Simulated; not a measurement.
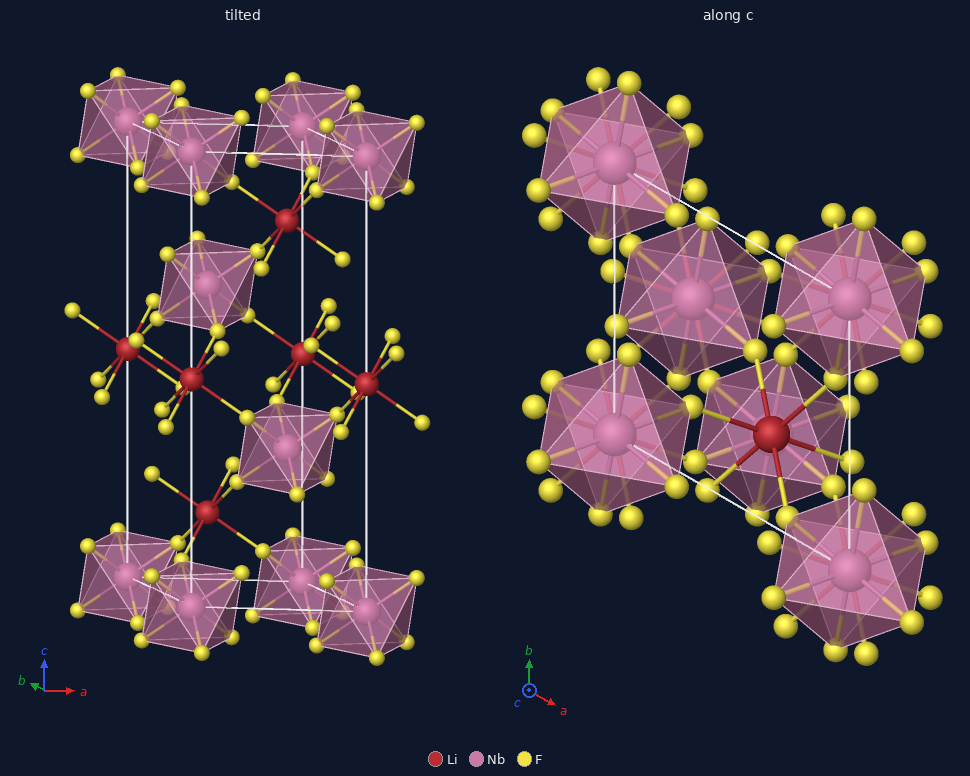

Crystal structure, polyhedral style, seen slightly off an axis and along the c axis. Thin lines show the conventional unit cell, with boundary atoms drawn in all their periodic places. Some atoms of the next cells are drawn as well.

LiNbF6, space group R-3 (No. 148), a = 5.207 Å, b = 5.207 Å, c = 13.610 Å, α = 90.00°, β = 90.00°, γ = 120.00°. Starting structure: a structure listed in the Materials Project. Earlier steps of the study, as a rule a relaxation of our own, may have changed the cell and positions, so they can lie some per cent off the listed ones. The program was used for an electronic-structure calculation on it.

This one geometry was computed with an electronic-structure code (DFT, plane waves, PAW) at five levels of theory: PBE, HSE06, r2SCAN, PBE0 and PBE with spin-orbit coupling. It was relaxed beforehand with r2SCAN.

Which level gives the highest pressure at this volume, and what does that say about its equilibrium volume?

Answer. Highest: PBE (3.5 GPa) and PBE with spin-orbit coupling (3.5 GPa), which points to the largest equilibrium volume. Lowest, with the smallest volume: HSE06 (-0.8 GPa) and PBE0 (-0.8 GPa). Levels within 0.5 GPa of each other can't be told apart.

How does the band gap change with the level of theory?

Answer. PBE with spin-orbit coupling: a gap of 5.58 eV, indirect; PBE: a gap of 5.62 eV, indirect; r2SCAN: a gap of 6.13 eV, indirect; HSE06: a gap of 7.61 eV, indirect; PBE0: a gap of 8.41 eV, indirect.

Collect the results in a table.

Answer.
| level | cutoff (eV) | k-mesh of the run's cell | gap (eV) | pressure (GPa) |
| --- | --- | --- | --- | --- |
| PBE | 420 | 6×6×6 | 5.62 | 3.5 |
| HSE06 | 420 | 4×4×4 | 7.61 | -0.8 |
| r2SCAN | 500 | 6×6×6 | 6.13 | 0.0 |
| PBE0 | 420 | 4×4×4 | 8.41 | -0.8 |
| PBE with spin-orbit coupling | 420 | 6×6×6 | 5.58 | 3.5 |

Gaps are taken on the k-mesh or band path of each run.

Cost: 5 timed runs behind this (inputs of 8 atoms) took 7 to 82 s of wall time each (median 24 s), on 4 threads of Arm Neoverse V1. Of these: PBE band structure, 7 s; r2SCAN single point, 7.6 s; PBE0 single point, 74 s; HSE06 single point, 82 s. Launch command: `dft run input.yaml --threads 4 --pin off --max-ram 5529MiB --backend cpu --events-out ev --progress --plain --runs-dir out`. Each time covers all that its run computed. The hosts were shared, so the times are rough. The program was a development build.
